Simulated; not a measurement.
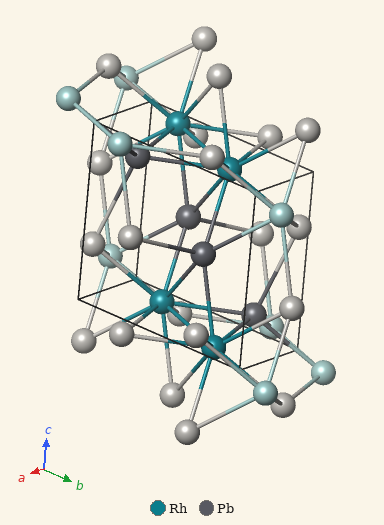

Ball-and-stick drawing of the structure, looking slightly off an axis. The wireframe shows the simulation cell. The first bonded neighbours in the surrounding cells are also shown, in fainter colours.

```yaml
crystal:
  lattice:
    - [-3.35526, 3.35526, 2.93145]
    - [3.35526, -3.35526, 2.93145]
    - [3.35526, 3.35526, -2.93145]
  atoms:
    - { symbol: Rh, position: [0.25000, 0.25000, 0.00000] }
    - { symbol: Rh, position: [0.75000, 0.75000, 0.00000] }
    - { symbol: Pb, position: [0.66600, 0.16600, 0.83200] }
    - { symbol: Pb, position: [0.16600, 0.33400, 0.50000] }
    - { symbol: Pb, position: [0.33400, 0.83400, 0.16800] }
    - { symbol: Pb, position: [0.83400, 0.66600, 0.50000] }
```

Level of theory and settings: DFT, PAW plane waves, r2SCAN, a 500 eV plane-wave basis, 8×8×8 k-mesh, Fermi-Dirac smearing of 0.1 eV, no spin polarisation.

How charged are the atoms, by the Bader scheme?

Rh -0.51 e; Pb +0.26 e.

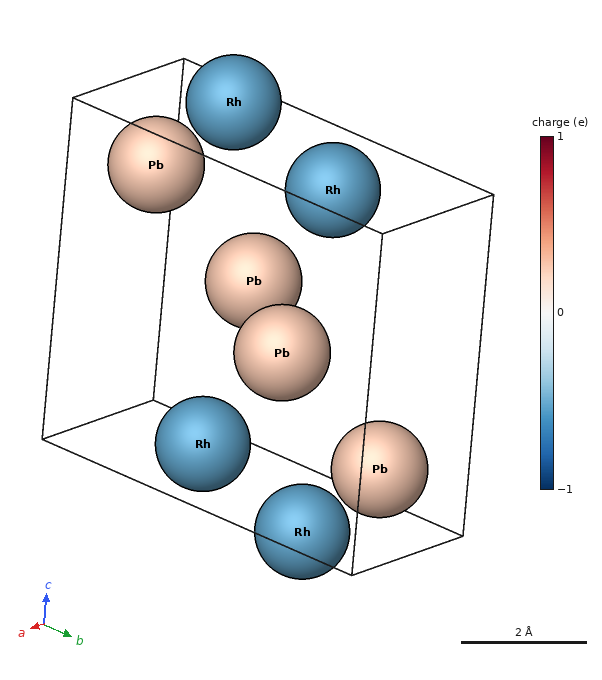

The atoms coloured by those charges.

The model is a structure as deposited in the Crystallography Open Database, scaled to 101.6 % of the listed volume; its atoms and cell weren't optimised. The program was used for an electronic-structure calculation on it.

Cost: the run behind this (6 atoms in its input) took 2 min on one thread (processor not recorded). The program was a development build.
